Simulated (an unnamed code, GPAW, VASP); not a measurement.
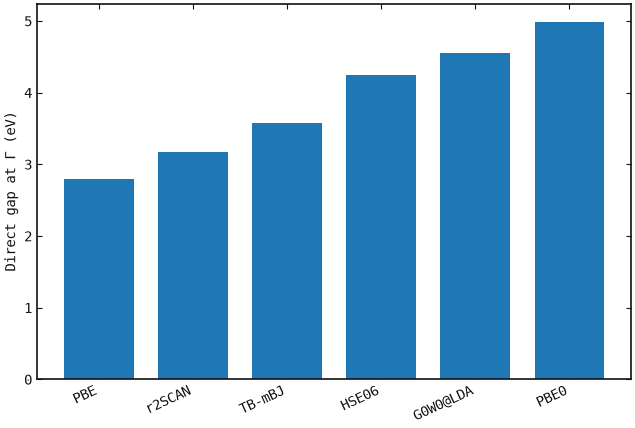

Direct gap at Γ, by several methods on one cell of BaTiO₃, space group R3m, 5 atoms in the primitive cell; a = 5.655 Å, c = 6.955 Å (hexagonal axes). All runs are without spin-orbit coupling and carry no moments. The cell is at 5 GPa in PBE. The smallest gap is indirect or lies off these points.

> How do the methods rank at Γ?

From low to high: PBE 2.80, r2SCAN 3.17, TB-mBJ 3.57, HSE06 4.25, G0W0@LDA 4.56, PBE0 4.99 eV.

```csv
method,program,Γ (eV)
PBE,unnamed code,2.80
r2SCAN,unnamed code,3.17
TB-mBJ,GPAW,3.57
HSE06,unnamed code,4.25
G0W0@LDA,VASP,4.56
PBE0,unnamed code,4.99
```

Settings. PBE: unnamed-code PAW, 7×7×7 k mesh, 420 eV cutoff, Gaussian smearing of 0.02 eV (unnamed code). r2SCAN: unnamed-code PAW, 7×7×7 k mesh in the self-consistent step, 500 eV cutoff, Fermi-Dirac smearing of 0.05 eV (unnamed code). TB-mBJ: GPAW PAW data sets for LDA (gpaw-data 1.2.1), 6×6×6 k mesh, 800 eV cutoff, Fermi-Dirac smearing of 0.05 eV (GPAW). HSE06: unnamed-code PAW, 6×6×6 k mesh, 420 eV cutoff, Fermi-Dirac smearing of 0.05 eV (unnamed code). G0W0@LDA: LDA, VASP PAW LDA potentials, release 64 (Ba_sv_GW, Ti_sv_GW, O_GW), 4×4×4 k mesh, 500 eV cutoff, Gaussian smearing of 0.01 eV (VASP 6.6.1), G0W0 with GW iterations 1, cutoff of the response function 150 eV, frequency points 50 and empty bands 267. PBE0: unnamed-code PAW, 6×6×6 k mesh, 420 eV cutoff, Fermi-Dirac smearing of 0.05 eV (unnamed code).

These are six of the 12 methods that were run on this cell. Runs that lie over 0.07 eV from the median of the programs for their method weren't drawn. The runs come from different programs and meshes, which adds differences of its own. r2SCAN, TB-mBJ, HSE06 and PBE0: the PAW data sets were made with another functional. LDA, GGA and most meta-GGA functionals understate gaps. TB-mBJ: this is a model potential built to give gaps, with no total energy. G0W0@LDA: bands, screening cutoff and mesh are small and nothing is extrapolated, so the quasiparticle values aren't converged. Over all k points computed the smallest gap is 2.50 eV in PBE, 2.86 eV in r2SCAN, 3.15 eV in TB-mBJ, 3.89 eV in HSE06, 4.25 eV in G0W0@LDA and 4.64 eV in PBE0, and a mesh with an odd division can miss a smaller one. The GW values are at finite bands, cutoffs and mesh, short of the basis limit.

Run times (inputs of 5 atoms): PBE single point in the unnamed code, 2.9 s on 2 threads; HSE06 single point in the unnamed code, 45 s on one NVIDIA H100 GPU, with 2 threads; PBE0 band structure in the unnamed code, 2.5 min on one NVIDIA H100 GPU, with 2 threads. The hosts were shared, so the times are rough. The unnamed code was a development build.
